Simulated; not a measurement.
System: In8Ga9As16 (cell with a defect).

```cif
data_structure
_symmetry_space_group_name_H-M 'P 1'
_symmetry_Int_Tables_number 1
_cell_length_a 10.3374
_cell_length_b 10.3374
_cell_length_c 10.3374
_cell_angle_alpha 109.044
_cell_angle_beta 109.685
_cell_angle_gamma 109.685
_cell_volume 850.35
loop_
_atom_site_label
_atom_site_type_symbol
_atom_site_fract_x
_atom_site_fract_y
_atom_site_fract_z
_atom_site_occupancy
In1 In 0.99965 0.24756 0.24765 1
In2 In 0.52199 0.02148 0.02169 1
In3 In 0.99854 0.49851 0.99890 1
In4 In 0.99850 0.99873 0.49866 1
In5 In 0.50188 0.75039 0.25075 1
In6 In 0.50190 0.25064 0.75051 1
In7 In 0.97856 0.75011 0.75005 1
In8 In 0.50071 0.49794 0.49813 1
Ga1 Ga 0.25025 0.48378 0.74988 1
Ga2 Ga 0.74930 0.24961 0.50457 1
Ga3 Ga 0.25037 0.74959 0.48416 1
Ga4 Ga 0.25035 0.24926 0.00482 1
Ga5 Ga 0.75126 0.00527 0.75061 1
Ga6 Ga 0.74925 0.50439 0.24979 1
Ga7 Ga 0.25020 0.00448 0.24951 1
Ga8 Ga 0.75130 0.75045 0.00548 1
As1 As 0.00078 0.99045 0.24116 1
As2 As 0.50284 0.74217 0.99255 1
As3 As 0.00083 0.24099 0.99055 1
As4 As 0.99779 0.73985 0.48992 1
As5 As 0.49969 0.49058 0.24005 1
As6 As 0.50288 0.99250 0.74246 1
As7 As 0.99774 0.48994 0.74003 1
As8 As 0.49969 0.23984 0.49069 1
As9 As 0.25014 0.24944 0.76227 1
As10 As 0.75028 0.00929 0.50937 1
As11 As 0.25021 0.50522 0.50555 1
As12 As 0.25036 0.00871 0.00902 1
As13 As 0.73634 0.76179 0.76198 1
As14 As 0.76394 0.27564 0.27580 1
As15 As 0.25019 0.76200 0.24974 1
As16 As 0.75030 0.50916 0.00943 1
Ga9 Ga 0.25026 0.74503 0.74533 1
```

Computed without spin polarisation.

Method: DFT PBE, scalar-relativistic, plane waves, PAW.

### What will maps of the valence pseudo-density and electron localisation function show?

Ga–As (2.47 Å): ρ is about 0.48 e/Å³ halfway; the ELF peaks at about 0.75 between the atoms.
In–As (2.59 Å): the density is about 0.44 e/Å³ at the midpoint; the ELF is about 0.55 at the midpoint.
Ga–As (2.50 Å): the density is about 0.45 e/Å³ at the midpoint; the ELF peaks at about 0.75 between the atoms.
Ga–As (2.60 Å): ρ is about 0.39 e/Å³ halfway; the ELF peaks at about 0.75 between the atoms.

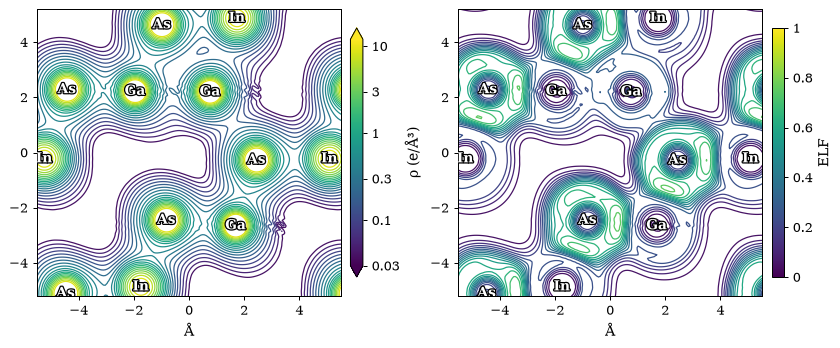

Computed valence pseudo-density and electron localisation function on the (101̄) plane of the calculation cell, in this order. 

Timing: the PBE relaxation behind this (33 atoms in its input) took 14 min of wall time on 4 threads of Arm Neoverse V1, with a peak memory of 5.6 GiB. The command was `dft run input.yaml --threads 4 --pin off --max-ram 10240MiB --backend cpu --events-out ev --progress --plain --runs-dir out`. The host was shared, so the time is rough. The program was a development build.
